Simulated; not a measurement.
# Run report: Pt$_{9}$Se$_{17}$O (charge −1), single-point calculation (part 1 of 2)

- system: Pt$_{9}$Se$_{17}$O (defect cell, 27 atoms in the cell, total charge −1)
- method: DFT, PBE, plane waves, PAW, spin-polarised

The structure derives from a Materials Project entry.

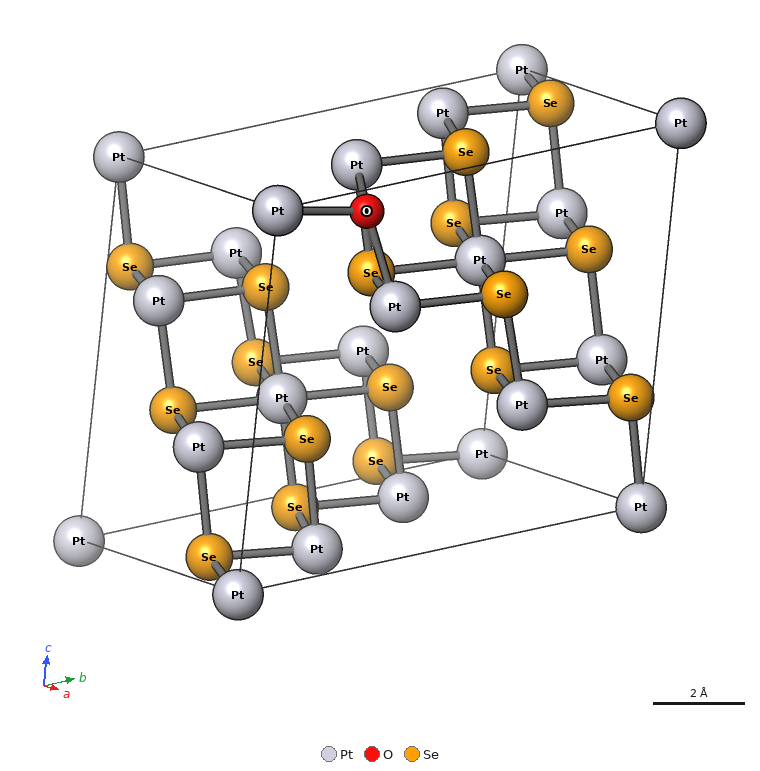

**Figure 1.** The input geometry (ball-and-stick view of the cell of the calculation, seen slightly off an axis). An atom can appear more than once, as a periodic image. Near neighbours in the periodic cell (some may lie outside the picture): Pt has 6 Se at 2.52 to 2.56 Å; Pt has 1 O at 2.23 to 2.26 Å and 5 Se at 2.51 to 2.54 Å; O has 3 Pt at 2.23 to 2.26 Å; Se has 3 Pt at 2.51 to 2.56 Å.

## The input
```yaml
crystal:
  lattice:
    - [5.6273392566, 3.2489458346, -6.5013332725]
    - [0.0, -6.4978916692, -6.5013332725]
    - [-5.6273392566, 3.2489458346, -6.5013332725]
  atoms:
    - { symbol: Pt, position: [0.3383410408, 0.6703056742, 0.0048820775] }
    - { symbol: Pt, position: [0.3383570575, 0.3364042091, 0.3388154711] }
    - { symbol: Pt, position: [0.6683650855, 0.6657752456, 0.6687477628] }
    - { symbol: Pt, position: [0.0044536339, 0.6700650881, 0.3385757634] }
    - { symbol: Pt, position: [0.6701281899, 0.3266734523, -0.0048175857], spin: 0.25 }
    - { symbol: Pt, position: [0.3341008146, 1.0001449564, 0.6686471455] }
    - { symbol: Pt, position: [0.6683523322, 0.0002484708, 0.3342924755] }
    - { symbol: Pt, position: [-0.0052449102, 0.3261969575, 0.6713971462], spin: 0.25 }
    - { symbol: Pt, position: [-0.0052702787, 0.0029213662, -0.0053107056], spin: 0.25 }
    - { symbol: O, position: [0.9273295483, 0.2571648302, 0.9257444022], spin: 0.25 }
    - { symbol: Se, position: [0.9564742424, 0.9635116619, 0.2842366009] }
    - { symbol: Se, position: [0.2847942625, 0.2883010624, 0.6316896141] }
    - { symbol: Se, position: [0.6310562488, 0.2885975209, 0.2846656084] }
    - { symbol: Se, position: [0.2847640408, 0.9631889359, 0.9567979467] }
    - { symbol: Se, position: [0.956492317, 0.6157217089, 0.6320295878] }
    - { symbol: Se, position: [0.2940746644, 0.626303855, 0.2947672026] }
    - { symbol: Se, position: [0.625338867, 0.9569890546, 0.6255115006] }
    - { symbol: Se, position: [0.6310531486, 0.6161539687, 0.957090676] }
    - { symbol: Se, position: [0.049787901, 0.3809036802, 0.3817834991] }
    - { symbol: Se, position: [0.0446258618, 0.0395569495, 0.7080441053] }
    - { symbol: Se, position: [0.3792594979, 0.3817861957, 0.0503132302] }
    - { symbol: Se, position: [0.7080251548, 0.3761821153, 0.7085692457] }
    - { symbol: Se, position: [0.3792681395, 0.0468580324, 0.3795027279] }
    - { symbol: Se, position: [0.0497466802, 0.7133433109, 0.0494191852] }
    - { symbol: Se, position: [0.3792833023, 0.7109878869, 0.7153368765] }
    - { symbol: Se, position: [0.7079992397, 0.0400537386, 0.0447101335] }
    - { symbol: Se, position: [0.7152157399, 0.7109590619, 0.3794647006] }
  host:
    lattice:
      - [3.7515595044, 0.0, 0.0]
      - [-1.8757797522, 3.2489458346, 0.0]
      - [0.0, 0.0, 6.5013332725]
    atoms:
      - { symbol: Pt, position: [0.0, 0.0, 0.0] }
      - { symbol: Se, position: [0.6666666667, 0.3333333333, 0.7990307687] }
      - { symbol: Se, position: [0.3333333333, 0.6666666667, 0.2009692313] }
total_charge: -1
basis:
  ecutwfc: 420
  xc_grid: 2
kpoints:
  mp_grid: { grid: [2, 2, 2], shift: [0.5, 0.5, 0.5] }
hamiltonian:
  xc: pbe
scf:
  occupations: { method: methfessel_paxton, width: 0.3 }
  mixing: { preconditioner: ldos }
  initial_density: { chi_scale: 0.3 }
output:
  forces: true
  eigenvalues: true
magnetization:
  spin_polarized: true
```

Hardware: 4 threads of Arm Neoverse V1, 24 GiB of memory available, shared host.

Command:
```bash
dft run input.yaml --threads 4 --pin off --max-ram 10240MiB --backend cpu --events-out ev --progress --plain --runs-dir out
```

## Log
```
band count auto-derived: 267 (N_el = 441.0; filled up to band 221; 266 by the electrons, moments and atoms)
Engine: dft, aarch64-unknown-linux-gnu
Pseudopotentials: kind: paw
Pseudopotential: Pt, paw, valence charge 18, recommended cutoff 420 eV (normal), Pt.paw
Pseudopotential: O, paw, valence charge 6, recommended cutoff 420 eV (normal), O.paw
Pseudopotential: Se, paw, valence charge 16, recommended cutoff 420 eV (normal), Se.paw
Functional definition: PBE
  parameter kappa = 0.804
  parameter beta = 0.06672455060314922
  exchange = pbe_x(kappa = kappa, mu = beta*pi^2/3)
  correlation = pbe_c(beta = beta)
Crystal: 27 atoms, lattice volume = 713.180 Å³
Basis set: ecut = 420 eV, 14013 PW (Γ), exchange–correlation on 128×128×128 points (8 copies of the dense FFT grid, shifted against one another)
Bands: 267, of which v1, the nominal top of the filled ones, is band 221 counted from 1 (220 counted from 0)
Symmetry: 1 space group operations
Space group: P1 (ITA 1), of the structure as read, at distance tolerance 8.9e-5 Å
Magnetic group: BNS 1.1 (UNI 1), of the structure as read, at distance tolerance 8.9e-5 Å
k-points: 4 of 8 (time reversal used)
Non-local potential: Pt, projectors of the file, l = 0: 3, l = 1: 2, l = 2: 2, l = 3: 1
Non-local potential: O, projectors of the file, l = 0: 2, l = 1: 2, l = 2: 1
Non-local potential: Se, projectors of the file, l = 0: 2, l = 1: 2, l = 2: 3, l = 3: 1
PAW form: soft (Blöchl's): semilocal exchange-correlation on the pseudo side does not see the compensation charge
PAW one-centre angular grid: Pt, 590 points (default); XC on 64 Gauss nodes
PAW one-centre angular grid: O, 110 points (default); XC on 64 Gauss nodes
PAW one-centre angular grid: Se, 590 points (default); XC on 64 Gauss nodes
Initial density: superposition of atomic densities (chi_scale 0.3, normalization cell, long waves kept whole (reshape's long-wave potential 1.05 eV rms))
Starting moments: Σ|m| = 1 μB on 4 of 27 sites
Initial wavefunctions: pseudopotential atomic-orbital guess
Functional: x = pbe(κ = 0.804, μ = 0.2195149727645171), c = pbe(β = 0.06672455060314922)
spin=Collinear: LDOS preconditioning applied to the charge; magnetization (m = ρ↑ − ρ↓) channel mixes plain (no charge-response kernel on spin).
SCF iter   1: F=—  HF=-206260.406989 eV  |F-HF|=—  |Δ(HF+E_count)|=         —  Δρ=7.36e-2 (↑7.36e-2 ↓6.80e-2)  dr2=3.77e2  dr2_m=7.92e-2  M=0.249 μB ∫|m|=0.286 μB  β_m=0.30  ethr=3.10e-3  ⟨swp⟩=6.8  Hψ=7999  notcnv=0
Mixer restart at iter 1: flushing history
SCF iter   2: F=—  HF=-206254.064612 eV  |F-HF|=—  |Δ(HF+E_count)|=    6.34e0  Δρ=3.07e-2 (↑3.06e-2 ↓3.07e-2)  dr2=6.07e1  dr2_m=1.83e-1  M=0.447 μB ∫|m|=0.731 μB  β_m=0.37  ethr=3.10e-3  ⟨swp⟩=4.9  Hψ=4125  notcnv=0  defer=218
SCF iter   3: F=—  HF=-206248.662972 eV  |F-HF|=—  |Δ(HF+E_count)|=    5.40e0  Δρ=1.58e-2 (↑1.58e-2 ↓1.55e-2)  dr2=1.09e1  dr2_m=3.87e-2  M=0.063 μB ∫|m|=0.295 μB  β_m=0.51  ethr=3.10e-3  ⟨swp⟩=4.9  Hψ=4646  notcnv=0  defer=208
SCF iter   4: F=—  HF=-206247.733320 eV  |F-HF|=—  |Δ(HF+E_count)|=   9.30e-1  Δρ=7.07e-3 (↑5.28e-3 ↓7.07e-3)  dr2=9.97e-1  dr2_m=1.87e-2  M=0.032 μB ∫|m|=0.109 μB  β_m=0.56  ethr=2.46e-3  ⟨swp⟩=3.2  Hψ=3472  notcnv=0  defer=198
SCF iter   5: F=—  HF=-206247.897376 eV  |F-HF|=—  |Δ(HF+E_count)|=   1.64e-1  Δρ=2.43e-3 (↑1.60e-3 ↓2.43e-3)  dr2=1.61e-1  dr2_m=3.79e-3  M=0.014 μB ∫|m|=0.048 μB  β_m=0.58  ethr=2.26e-4  ⟨swp⟩=2.0  Hψ=3267  notcnv=0  defer=198
SCF iter   6: F=—  HF=-206247.957703 eV  |F-HF|=—  |Δ(HF+E_count)|=   6.03e-2  Δρ=9.51e-4 (↑9.51e-4 ↓8.54e-4)  dr2=2.84e-2  dr2_m=1.09e-3  M=0.009 μB ∫|m|=0.028 μB  β_m=0.63  ethr=3.66e-5  ⟨swp⟩=2.6  Hψ=2947  notcnv=0  defer=198
SCF iter   7: F=—  HF=-206247.961011 eV  |F-HF|=—  |Δ(HF+E_count)|=   3.31e-3  Δρ=5.00e-4 (↑5.00e-4 ↓3.16e-4)  dr2=4.47e-3  dr2_m=2.56e-4  M=0.005 μB ∫|m|=0.015 μB  β_m=0.66  ethr=6.43e-6  ⟨swp⟩=2.6  Hψ=3086  notcnv=0  defer=198
SCF iter   8: F=—  HF=-206247.961005 eV  |F-HF|=—  |Δ(HF+E_count)|=   6.93e-6  Δρ=1.84e-4 (↑1.84e-4 ↓1.22e-4)  dr2=1.70e-3  dr2_m=3.29e-5  M=0.002 μB ∫|m|=0.006 μB  β_m=0.62  ethr=1.01e-6  ⟨swp⟩=2.0  Hψ=2936  notcnv=0  defer=198
SCF iter   9: F=—  HF=-206247.960917 eV  |F-HF|=—  |Δ(HF+E_count)|=   8.78e-5  Δρ=7.67e-5 (↑7.67e-5 ↓5.87e-5)  dr2=1.64e-4  dr2_m=9.43e-6  M=0.001 μB ∫|m|=0.003 μB  β_m=0.71  ethr=3.85e-7  ⟨swp⟩=2.0  Hψ=2847  notcnv=0  defer=198
SCF iter  10: F=—  HF=-206247.960975 eV  |F-HF|=—  |Δ(HF+E_count)|=   5.85e-5  Δρ=3.33e-5 (↑2.62e-5 ↓3.33e-5)  dr2=1.93e-5  dr2_m=3.63e-6  M=0.000 μB ∫|m|=0.002 μB  β_m=0.66  ethr=3.73e-8  ⟨swp⟩=3.0  Hψ=3114  notcnv=0  defer=198
SCF iter  11: F=—  HF=-206247.760570 eV  |F-HF|=—  |Δ(HF+E_count)|=         —  Δρ=1.50e-3 (↑1.49e-3 ↓1.50e-3)  dr2=1.35e-1  dr2_m=5.04e-7  M=0.000 μB ∫|m|=0.001 μB  β_m=0.66  ethr=4.38e-9  ⟨swp⟩=2.1  Hψ=2937  notcnv=0  defer=198
Mixer restart at iter 11: flushing history
iteration 11: the input's own smearing fills from here on; a Gaussian of 0.3 eV has filled iterations ahead of it
SCF iter  12: F=—  HF=-206247.745479 eV  |F-HF|=—  |Δ(HF+E_count)|=   1.51e-2  S|Δr|=    0.00e0  Δρ=6.05e-4 (↑5.98e-4 ↓6.05e-4)  dr2=1.35e-2  dr2_m=1.92e-7  M=0.000 μB ∫|m|=0.001 μB  β_m=0.79  ethr=4.38e-9  ⟨swp⟩=4.8  Hψ=6946  notcnv=0  defer=198
SCF iter  13: F=—  HF=-206247.744782 eV  |F-HF|=—  |Δ(HF+E_count)|=   6.96e-4  S|Δr|=    0.00e0  Δρ=2.30e-4 (↑2.26e-4 ↓2.30e-4)  dr2=3.00e-3  dr2_m=3.89e-8  M=0.000 μB ∫|m|=0.000 μB  β_m=0.70  ethr=4.38e-9  ⟨swp⟩=4.0  Hψ=5474  notcnv=0  defer=198
SCF iter  14: F=—  HF=-206247.744538 eV  |F-HF|=—  |Δ(HF+E_count)|=   2.45e-4  S|Δr|=    0.00e0  Δρ=1.03e-4 (↑1.02e-4 ↓1.03e-4)  dr2=2.12e-4  dr2_m=1.52e-8  M=0.000 μB ∫|m|=0.000 μB  β_m=0.71  ethr=4.38e-9  ⟨swp⟩=4.0  Hψ=4815  notcnv=0  defer=198
SCF iter  15: F=—  HF=-206247.744609 eV  |F-HF|=—  |Δ(HF+E_count)|=   7.16e-5  S|Δr|=    0.00e0  Δρ=5.62e-5 (↑5.50e-5 ↓5.62e-5)  dr2=8.80e-5  dr2_m=3.51e-9  M=0.000 μB ∫|m|=0.000 μB  β_m=0.68  ethr=4.38e-9  ⟨swp⟩=3.0  Hψ=4536  notcnv=0  defer=198
SCF iter  16: F=—  HF=-206247.744607 eV  |F-HF|=—  |Δ(HF+E_count)|=   1.82e-6  S|Δr|=    0.00e0  Δρ=2.06e-5 (↑2.03e-5 ↓2.06e-5)  dr2=9.54e-6  dr2_m=3.11e-10  M=0.000 μB ∫|m|=0.000 μB  β_m=0.68  ethr=4.38e-9  ⟨swp⟩=3.0  Hψ=3636  notcnv=0  defer=198
SCF iter  17: F=—  HF=-206247.744608 eV  |F-HF|=—  |Δ(HF+E_count)|=   4.52e-7  S|Δr|=    0.00e0  Δρ=6.82e-6 (↑6.82e-6 ↓6.82e-6)  dr2=1.29e-6  dr2_m=4.50e-12  M=0.000 μB ∫|m|=0.000 μB  β_m=0.65  ethr=2.16e-9  ⟨swp⟩=2.0  Hψ=2738  notcnv=0  defer=198
SCF iter  18: F=—  HF=-206247.744608 eV  |F-HF|=—  |Δ(HF+E_count)|=   2.33e-7  S|Δr|=    0.00e0  Δρ=2.06e-6 (↑2.06e-6 ↓2.04e-6)  dr2=1.67e-7  dr2_m=3.93e-12  M=0.000 μB ∫|m|=0.000 μB  β_m=0.65  ethr=2.92e-10  ⟨swp⟩=2.0  Hψ=2738  notcnv=0  defer=198
SCF iter  19: F=-206247.744608 eV  HF=-206247.744608 eV  |F-HF|=1.66e-8  |Δ(HF+E_count)|=   1.78e-8  S|Δr|=    0.00e0  Δρ=7.57e-7 (↑7.57e-7 ↓7.44e-7)  dr2=2.58e-8  dr2_m=2.11e-12  M=0.000 μB ∫|m|=0.000 μB  ethr=2.27e-11  ⟨swp⟩=16.6  Hψ=8609  notcnv=0
SCF 1 converged in 19 iterations: F = -206247.744608 eV  dr2 = 2.58e-8
  greatest PAW one-centre occupation: 1.000 electrons in one spin orbital (limit 2), on the Pt atom at site 5 (counted from 0), in its partial waves of l = 0
```

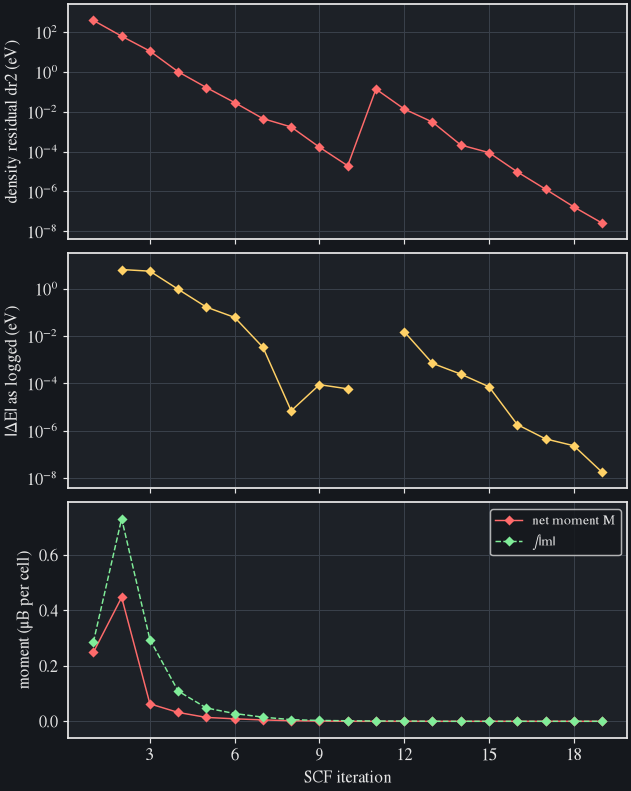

**Figure 2.** Convergence of the self-consistent field: density residual dr2, size of the energy change and magnetic moment against the SCF iteration. The residual comes down, with one marked jump up, by a factor of about 7 × 10³, at step 11. The net moment goes from 0.2 to 0.0 μB per cell, and ∫|m| falls to zero.

```
WARN: the starting moments were not kept: the SCF closed with an absolute magnetisation of 3.1e-6 μB, where they sum to 1 μB in size (4 sites). That is at most 0.1 of that sum. Measured as dr2_m measures the in/out step, that magnetisation stands 1.6e-12 eV from none, at or under the dr2_threshold of 1.0e-7 eV: it is no larger than a step whose dr2_m would equal this threshold. The system may hold no moment; this SCF shows only that its start led to no more than that. To try another start: raise the starting moments (crystal.atoms[].spin, magnetization.per_species, magnetization.initial_magnetization, or on a non-collinear deck that types none of these the spinor_matrix: blocks that start its atoms; where the total moment is fixed, keep their sum and leave initial_magnetization as it is; typed ones take the place of any that the run laid by itself, positive ones on a crystal's lanthanoids without a Hubbard term where scf.initial_density.shell_occupations: [] is typed) or, if the notice of its spin-set hold's release reads "site moments contracting" or "site moments show no strong build", lengthen the hold (scf.mixing.spin_hold: { on: { confirm: 4 } }). Each may lead to a state that holds a moment. A second SCF, from the converged charge density, with the starting moments and any scf.initial_density.shell_occupations laid on it anew, would have followed, and was not run: the deck does not ask for one (magnetization.retry_lost_moments is false, the default). To let it run, set magnetization.retry_lost_moments: true and run the deck again, where that key's refused combinations let it; where memory then withholds it, that run's warning says so.
this state was not tested for a lower state beside it, because cold or Methfessel-Paxton smearing, or corrected tetrahedra, fill the levels in a way that the test cannot read (fill_not_monotonic; see scf.lower_state_search)
SCF converged after 19 iterations
Magnetization: 0.0000 μB (220.5000 up, 220.5000 down)
Absolute magnetization: 0.0000 μB (∫|ρ↑−ρ↓|, with the PAW one-centre terms)
Spin contamination: 0.0000 ħ² per cell (⟨S²⟩ above its minimum at these occupations)
Per-site moments (μB) at R_I (Å): [(1.3441935874628365e-8, 1.0413234573776846), (2.92593776984098e-8, 1.041256887770042), (1.1777386176685722e-8, 1.0402545497772084), (2.578429105145925e-8, 1.0431599812547465), (4.4495039137189385e-8, 0.9312743868629235), (6.612692578759414e-9, 1.040397223985767), (1.0673013045900917e-8, 1.04022864854405), (2.055013121776647e-8, 0.9206236312093418), (1.872354102210186e-8, 0.9202281797995362), (-9.129780567234935e-7, 0.9202281797995362), (1.8679918502910522e-8, 1.04022864854405), (2.800432356171103e-9, 1.0404219556580383), (1.5762259879534265e-8, 1.0409671117817503), (1.2552354317582977e-8, 1.040397223985767), (8.849818470625193e-9, 1.0402545497772084), (1.8759854471449957e-9, 1.0450990630639097), (1.0749664157530161e-8, 1.051297643604051), (1.5981200771269923e-8, 1.0409406193790234), (1.477719763128308e-7, 1.041256887770042), (-4.1363164506744704e-8, 1.03483433401194), (1.6549414902916226e-7, 1.0413491963415111), (-4.813995263805233e-8, 1.0344165996865187), (3.8765368947879715e-9, 1.0421716507820713), (1.449268072905734e-7, 1.0413234573776846), (-7.59947966445985e-9, 1.0421663755513069), (-5.014119858896827e-8, 1.0344450383097663), (3.179783597178939e-10, 1.0428594964444535)]
Free energy (F): -206247.744608 eV
Harris-Foulkes:  -206247.744608 eV  (|F-HF|=1.66e-8)
Internal energy: -206247.868559 eV  (E = F + TS)
E sigma→0 (E₀):  -206247.775596 eV
Entropy (-TS):   0.123950 eV (4.591 meV/atom)
Fermi energy:    9.096515 eV
Step filling:    the computed levels leave a gap of 0.0005 eV = 0.0 smearing widths at the electron count; against every level under it full and every level over it empty, smearing changes F+E_penalty+E_count by +42.378 meV and its σ→0 estimate by +11.390 meV
--- Per-component energies (eV) ---
  E_band       = -10191.223006
  E_kinetic    = 7912.740308
  E_local      = -82238.372312  (includes V_loc(G=0)·N_el)
  E_nonlocal   = -8272.251126
  E_hartree    = 37910.794906
  E_xc         = -4200.070892
  E_vxc        = -4486.358557  (∫ρ·V_xc dr)
  E_paw        = -117744.598842  (= ΣΔE_a)
  E_vpaw       = 1071.431355  (= ΣTr[D̂ρ^β])
  E_aug_tail   = -0.006140  (compensation charges beyond the density's cutoff)
  E_ewald      = -39616.104461
  E_smearing   = 0.123950  (= −TS)
  E_closure    = 0.000000  (closes the sum)
  E_deformation_potential = -13.563535  (in the stress; not in F)
  Σ components = -206247.744608   (vs F -206247.744608, Δ=0.00e0)
```

Timing: the run behind this (27 atoms in its input) took 3.2 min on 4 threads of Arm Neoverse V1. The machine was shared with other jobs. The program was a development build.
